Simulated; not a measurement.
Geometry relaxation of WSe₄ (part 2 of 2)

The same run, continued: WSe₄ (slab, 5 atoms in the cell); DFT PBEsol, scalar-relativistic, plane waves, PAW, no spin polarisation; cutoff 420 eV, 9×9×1 k-mesh, Gaussian smearing of 0.05 eV. The structure derives from a Materials Project entry. The input holds or restrains some coordinates. It belongs to a series of runs on one base structure; here: clean slab, lower half held.

Geometry of the input (Å; fractional positions):
```
3.2703  0.0000  0.0000
-1.6351  2.8321  0.0000
0.0000  0.0000  46.9769
Se 0.3333  0.6667  0.1809
Se 0.3333  0.6667  0.4644
W  0.0000  0.0000  0.5000
Se 0.3333  0.6667  0.5356
Se 0.3333  0.6667  0.8191
```

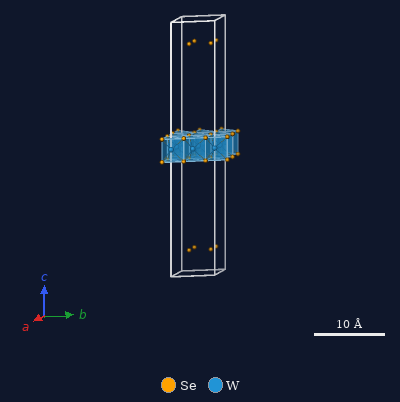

The geometry at step 1 of the log (polyhedral view of the 2 × 2 repeat of the cell, with the vacuum cut short, seen slightly off an axis; polyhedra are completed across the faces of the cell).

**Log, continued**
```
SCF iter  44: F=-31952.347884 eV  HF=-31952.347884 eV  |F-HF|=1.04e-7  |Δ(HF+E_count)|=   2.47e-8  Δρ=5.64e-7  dr2=4.13e-8  ethr=1.52e-8  p=0.000 e·Å  D=8.09e-8 V/Å  ΔV_dip=-0.00 eV  dr2_dipole=6.26e-8  V_vac-E_F(+/−)=6.47/6.47 eV  ⟨swp⟩=8.8  Hψ=3380  notcnv=0
SCF iter  45: F=-31952.347884 eV  HF=-31952.347884 eV  |F-HF|=1.04e-7  |Δ(HF+E_count)|=    0.00e0  Δρ=5.64e-7  dr2=4.13e-8  ethr=5.30e-11  p=0.000 e·Å  D=8.09e-8 V/Å  ΔV_dip=-0.00 eV  dr2_dipole=6.26e-8  V_vac-E_F(+/−)=6.47/6.47 eV  ⟨swp⟩=8.2  Hψ=3304  notcnv=0
SCF 1 converged in 45 iterations: F = -31952.347884 eV  dr2 = 4.13e-8
  greatest PAW one-centre occupation: 1.000 electrons in one spin orbital (limit 2), on the Se atom at site 3 (counted from 0), in its partial waves of l = 2
relax step   1: F+E_penalty+E_count = -31952.34788372 eV  Δ(F+E_penalty+E_count) = +0.000e0 eV  max|allowed force component| = 1.060e-2 eV/Å  Δτ_max = 0.0000 Å  (45 SCF iters, dr2 threshold 2.25e-5 eV, accepted)
Initial density: handed on by an earlier stage of this run
Initial wavefunctions: those handed on with the density
iter 1 solved again at ethr=5.31e-11 eV; its pass at ethr=3.10e-3 eV (dr2=4.14e-8 eV) is discarded
SCF iter   1: F=—  HF=-31952.347895 eV  |F-HF|=—  |Δ(HF+E_count)|=         —  Δρ=6.04e-7  dr2=4.14e-8  ethr=5.31e-11  p=0.000 e·Å  D=8.09e-8 V/Å  ΔV_dip=-0.00 eV  dr2_dipole=6.26e-8  V_vac-E_F(+/−)=6.47/6.47 eV  ⟨swp⟩=1.0  Hψ=1416  notcnv=0
efield: sawtooth ramp at fractional position 0.9800 (handed on by an earlier solve), width 0.0400; the density the first Hamiltonian is built on has a dipole p = 0.000 e·Å; the dipole correction subtracts the counter field D = 8.09e-8 V/Å, which shifts the + side's vacuum level by -0.00 eV against the − side's; the planar-averaged density in the ramp window peaks in size at 4.2e-6 e/Å³
preconditioner: auto → LDOS  [insulator: Δε(μ)=0.053 eV  Ē_g=8.464 eV  σ=0.050 eV  W_gap=0.54  n_scr=30 (ndim 8)  ℏωp=9.8 eV  f_vac=0.687  D(μ)=11.02/eV (n_scr^D=32)  ε∞_Penn≈2.3  β→1.0]
SCF iter   2: F=-31952.347884 eV  HF=-31952.347884 eV  |F-HF|=5.13e-8  |Δ(HF+E_count)|=   1.13e-5  Δρ=1.19e-6  dr2=5.43e-8  ethr=5.31e-11  p=-0.000 e·Å  D=-6.79e-8 V/Å  ΔV_dip=0.00 eV  dr2_dipole=7.38e-10  V_vac-E_F(+/−)=6.47/6.47 eV  ⟨swp⟩=10.5  Hψ=3409  notcnv=0
SCF 2 converged in 2 iterations: F = -31952.347884 eV  dr2 = 5.43e-8
  greatest PAW one-centre occupation: 1.000 electrons in one spin orbital (limit 2), on the Se atom at site 1 (counted from 0), in its partial waves of l = 2
relax step   2: F+E_penalty+E_count = -31952.34788377 eV  Δ(F+E_penalty+E_count) = -5.501e-8 eV  max|allowed force component| = 1.063e-2 eV/Å  Δτ_max = 0.0000 Å  (2 SCF iters, accepted)
```

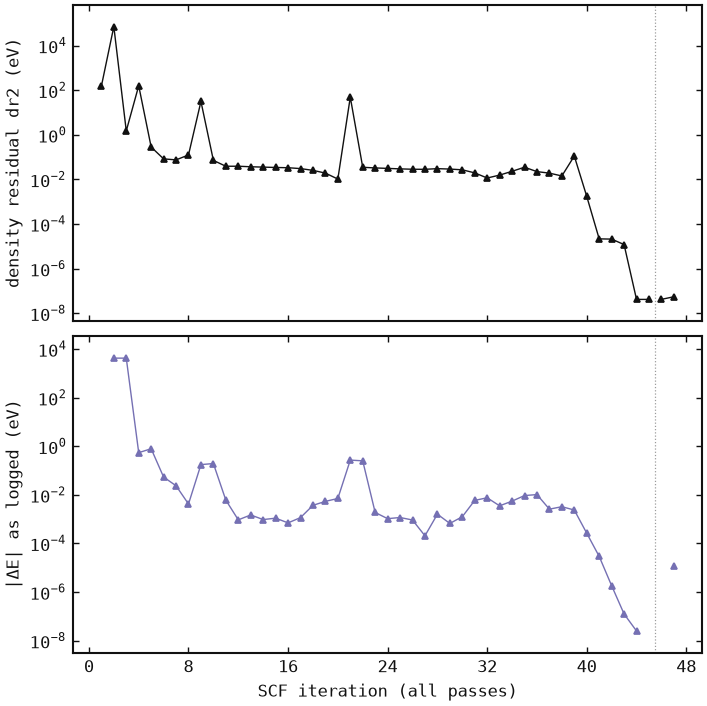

Convergence of the self-consistent field: density residual dr2 and size of the energy change against the SCF iteration. The dotted lines part the SCF passes of the relaxation: geometry steps, rejected trials and re-solves on a re-selected basis. The passes take 45 and 2 iterations.

```
WARN: The output density's exchange-correlation potential varies sharply where the density is thin. Do not read a vacuum level from v_tot or v_xc, or from such a field of the output density. On a cell that repeats whose density bears no net charge and no dipole along the vacuum's axis use v_es (v_loc + v_h of the components); under efield.dipole_correction with no amplitude use v_es + v_field, which holds any external_charges[].barrier, or the levels of the report's work_function block, which leave it out; under a non-zero efield.amplitude the vacuum is tilted and has no level; on a cell that repeats and bears such a dipole with no correction it is tilted too, and efield.dipole_correction with no amplitude gives each side of its ramp a level where efield: is served; in a cell that repeats whose density bears a net charge (total_charge, or a fill off its count) it is curved and has none; of a slab under crystal.periodic whose density bears no net charge use v_es, which has a level on each side, short of where the two are joined; of another it falls or rises all the way out and has none; of a slab beside external_charges read slab_vacuum_level instead, which it has where they leave it neutral. The grid or the basis barely resolves most such structure, and the values can differ between equally converged runs; as a rule a tighter scf.convergence.dr2_threshold does not remove it. Where the density itself ripples (under the LDA too) a higher basis.ecutwfc lessens it. The files hold the spikes' plane waves up to the density's cutoff. Files: v_tot_of_output_density and the like, and their columns of v_z.tsv (output.write_potential); v_xc_of_output_density and the like, and their columns of v_comp_z.tsv (output.write_potential_components). Measured: with its Gaussian average of σ = 0.25 Å subtracted twice, the exchange-correlation potential is over 0.1 eV at 144 of the grid points where the equally averaged density (valence and model cores) is under 1e-3 e/Å³, and 0.172 eV at the most among them, at an averaged density of 2.6e-8 e/Å³. See output.write_potential in the manual, Limitations
SCF converged after 2 iterations
Free energy (F): -31952.347884 eV
Harris-Foulkes:  -31952.347884 eV  (|F-HF|=5.13e-8)
Internal energy: -31952.334111 eV  (E = F + TS)
E sigma→0 (E₀):  -31952.340998 eV
Entropy (-TS):   -0.013772 eV (-2.754 meV/atom)
Fermi energy:    -1.955582 eV
Dipole field:    D = 0.000025 V/Å  (p = 0.000059 e·Å, saw-weighted, corrected)
Work function:   Φ+ = 6.4741 eV   Φ− = 6.4752 eV
Levels:          The Fermi level and band energies are counted from a zero that moves with the ramp; work functions are not
--- Per-component energies (eV) ---
  E_band       = -2588.700848
  E_kinetic    = 915.494569
  E_local      = -92777.913247  (includes V_loc(G=0)·N_el)
  E_nonlocal   = -2363.538199
  E_hartree    = 45760.767987
  E_xc         = -672.426378
  E_vxc        = -622.789838  (∫ρ·V_xc dr)
  E_paw        = -15910.113575  (= ΣΔE_a)
  E_vpaw       = 738.506371  (= ΣTr[D̂ρ^β])
  E_aug_tail   = -0.002478  (compensation charges beyond the density's cutoff)
  E_efield     = 0.000000  (sawtooth field / dipole correction)
  E_vefield    = 0.000000  (∫n·V_field dr)
  E_ewald      = 33091.141617
  E_core_change = 4.255594  (= ΣΔE_core)
  E_smearing   = -0.013772  (= −TS)
  E_closure    = 0.000000  (closes the sum)
  Σ components = -31952.347884   (vs F -31952.347884, Δ=0.00e0)
--- Forces (eV/Å), atoms counted from 1 ---
  atom   1  Se     0.00000000     0.00000000     0.00039473
  atom   2  Se     0.00000000     0.00000000    -0.01060646
  atom   3  W      0.00000000    -0.00000000    -0.00008852
  atom   4  Se     0.00000000     0.00000000     0.01062581
  atom   5  Se    -0.00000000     0.00000000    -0.00039557
  max |Σ_I F_I| component: 7.00e-5 eV/Å
--- Band table (eV; the first three rows and the last of 12) ---
  k-point 0: bands = ["-75.8614", "-49.7674", "-49.7674", "-49.7674", "-49.7674", "-49.5636", "-49.5636", "-49.5636", "-49.5636", "-49.5097", "-49.5097", "-49.5090", "-49.5090", "-49.4986", "-49.4986", "-49.4763", "-49.4763", "-49.4750", "-49.4750", "-49.4627", "-49.4605", "-40.1587", "-40.0093", "-40.0093", "-16.8724", "-15.5768", "-14.8590", "-14.8590", "-8.2800", "-4.3187", "-4.3187", "-4.2016", "-3.8006", "-3.8006", "-3.1492", "-3.1492", "-2.3779", "0.2605", "0.2605", "0.2605", "0.2605", "1.0878", "1.0878", "1.2751", "1.2751", "2.5656", "3.1564"]
  k-point 1: bands = ["-75.8601", "-49.7674", "-49.7673", "-49.7669", "-49.7669", "-49.5638", "-49.5638", "-49.5637", "-49.5637", "-49.5096", "-49.5091", "-49.5091", "-49.5085", "-49.4984", "-49.4984", "-49.4764", "-49.4764", "-49.4754", "-49.4751", "-49.4625", "-49.4602", "-40.1525", "-40.0393", "-40.0162", "-16.6818", "-15.4812", "-14.7140", "-14.7140", "-8.0374", "-4.8637", "-4.5986", "-4.1327", "-3.6450", "-3.6450", "-3.4580", "-3.1296", "-2.4360", "-0.7155", "-0.7155", "0.0495", "0.0495", "0.5683", "0.7244", "1.0347", "1.4007", "3.1235", "3.4014"]
  k-point 2: bands = ["-75.8567", "-49.7673", "-49.7673", "-49.7657", "-49.7657", "-49.5642", "-49.5642", "-49.5638", "-49.5638", "-49.5095", "-49.5092", "-49.5076", "-49.5071", "-49.4977", "-49.4977", "-49.4767", "-49.4766", "-49.4762", "-49.4752", "-49.4618", "-49.4595", "-40.1368", "-40.1145", "-40.0337", "-16.1555", "-15.2189", "-14.3094", "-14.3094", "-7.4304", "-6.0031", "-5.4295", "-4.0792", "-3.6546", "-3.5120", "-3.2094", "-3.2094", "-2.8182", "-2.6065", "-2.6065", "-0.4235", "-0.4235", "-0.0072", "0.5998", "0.7597", "1.9739", "3.7756", "4.0734"]
  k-point 11: bands = ["-75.8487", "-49.7650", "-49.7650", "-49.7650", "-49.7650", "-49.5646", "-49.5646", "-49.5646", "-49.5646", "-49.5077", "-49.5065", "-49.5063", "-49.5061", "-49.4961", "-49.4961", "-49.4784", "-49.4774", "-49.4764", "-49.4762", "-49.4603", "-49.4578", "-40.1986", "-40.1699", "-40.0989", "-14.4773", "-14.3910", "-13.0071", "-13.0071", "-7.4757", "-7.3219", "-6.4308", "-5.7225", "-5.3244", "-4.3699", "-4.3699", "-4.3698", "-4.3698", "-4.3440", "-1.9785", "-1.7863", "-1.7863", "-0.2862", "0.8421", "1.6500", "3.1597", "3.8653", "4.5863"]
--- Relaxed structure (2 steps of the walk, 2 accepted, 0 SCFs on fresh bases) ---
  F+E_penalty+E_count = -31952.34788377 eV   max|allowed force component| = 1.063e-2 eV/Å
  atoms:
    - { symbol: Se, position: [0.33333333333333326, 0.6666666666666665, 0.18094004769999994] }
    - { symbol: Se, position: [0.33333333333333326, 0.6666666666666665, 0.46439155089999995] }
    - { symbol: W, position: [0.0, -8.881784198810708e-18, 0.4999999999999999] }
    - { symbol: Se, position: [0.33333333333333326, 0.6666666666666665, 0.5356084490999999] }
    - { symbol: Se, position: [0.33333333333333326, 0.6666666666666665, 0.8190599522999998] }
```

**Trajectory as extended XYZ (Å, eV, eV/Å), 2 frames, from step=1 to step=2**
```
5
Lattice="3.2703 0.0000 0.0000 -1.6351 2.8321 0.0000 0.0000 0.0000 46.9769" Properties=species:S:1:pos:R:3:forces:R:3 step=1 energy=-31952.34788
Se    0.0000    1.8881    8.5000    0.0000   0.0000   0.0004
Se    0.0000    1.8881   21.8157    0.0000   0.0000  -0.0106
W     0.0000    0.0000   23.4884    0.0000   0.0000   0.0000
Se    0.0000    1.8881   25.1612    0.0000   0.0000   0.0106
Se    0.0000    1.8881   38.4769    0.0000   0.0000  -0.0004
5
Lattice="3.2703 0.0000 0.0000 -1.6351 2.8321 0.0000 0.0000 0.0000 46.9769" Properties=species:S:1:pos:R:3:forces:R:3 step=2 energy=-31952.34788
Se    0.0000    1.8881    8.5000    0.0000   0.0000   0.0004
Se    0.0000    1.8881   21.8157    0.0000   0.0000  -0.0106
W     0.0000    0.0000   23.4884    0.0000   0.0000  -0.0001
Se    0.0000    1.8881   25.1612    0.0000   0.0000   0.0106
Se    0.0000    1.8881   38.4769    0.0000   0.0000  -0.0004
```

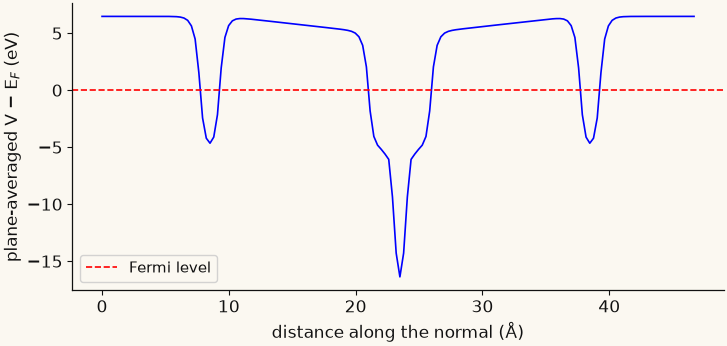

Plane average of the electrostatic potential energy of an electron across the cell, from the Fermi level. The vacuum level lies 6.47 eV above the Fermi level.

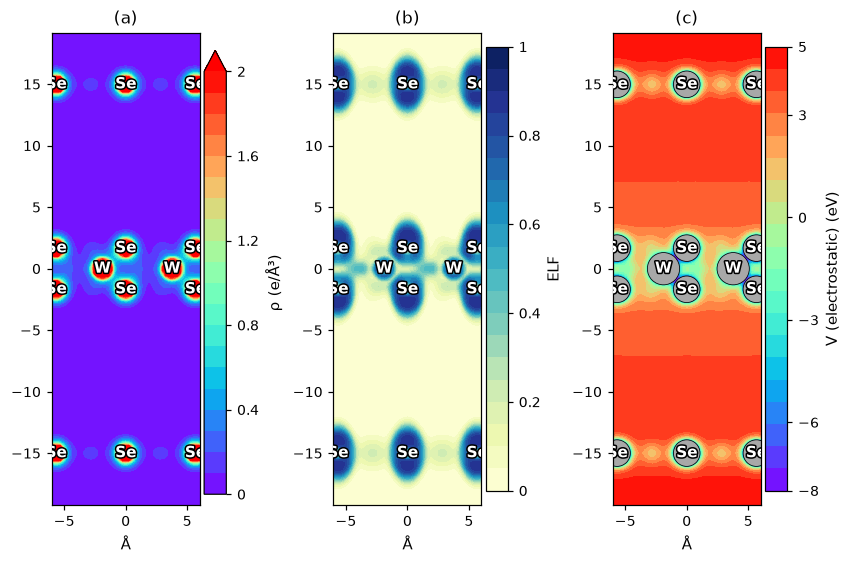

(a) valence charge density (pseudo); (b) ELF; (c) electrostatic potential energy of an electron on the (110) plane of the calculation cell, a cut from vacuum to vacuum. Grey discs, where drawn, cover atomic cores. Atoms in the plane: Se and W. W–Se (2.52 Å): ρ at the midpoint is about 0.56 e/Å³; the ELF is about 0.55 at the midpoint. The density dies away to nearly zero in the vacuum. The strong features right at W lie inside the PAW spheres (semicore, d or f shells) and say nothing about bonding. In a PAW calculation such maps are meaningful between the atoms, not at the nuclei.

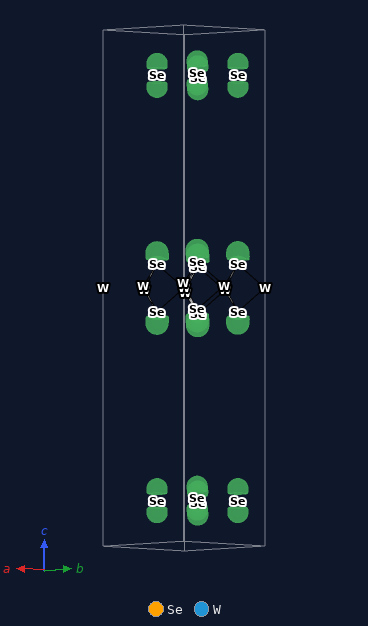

Isosurface of the ELF at 0.8 (green), seen at an oblique angle. Only the valence region is drawn (cores and ρ < 0.01 e/Å³ removed). Sticks mark near contacts. Profiles from the grid: W–Se (2.52 Å): the ELF is about 0.55 at the midpoint.

**Key numbers**

```json
{"quantity": "outcome", "value": "converged under the restraints of the input"}
{"quantity": "electrons treated", "value": "78"}
{"quantity": "free energy", "value": "−31952.3479 eV"}
{"quantity": "work function, top face", "value": "6.47 eV"}
{"quantity": "work function, bottom face", "value": "6.48 eV"}
{"quantity": "Fermi energy", "value": "−1.956 eV"}
{"quantity": "gap on the k-point mesh", "value": "none (metallic)"}
{"quantity": "final volume", "value": "435.09 Å³"}
{"quantity": "work function (upper face)", "value": "6.47 eV"}
{"quantity": "largest force (length of the vector) at the end, held atoms and coordinates included", "value": "0.011 eV/Å"}
{"quantity": "wall time", "value": "2 min (CPU time 3.9 min)"}
{"quantity": "peak memory", "value": "0.93 GiB"}
```

**Remarks**

The electronic state found may not be the lowest one. Notes on the run: the exchange-correlation potential is rough where the density is thin. Spin–orbit coupling is left out, which matters for W.

Hardware: 2 threads of Arm Neoverse V2. The host was shared with other jobs. The program was a development build.
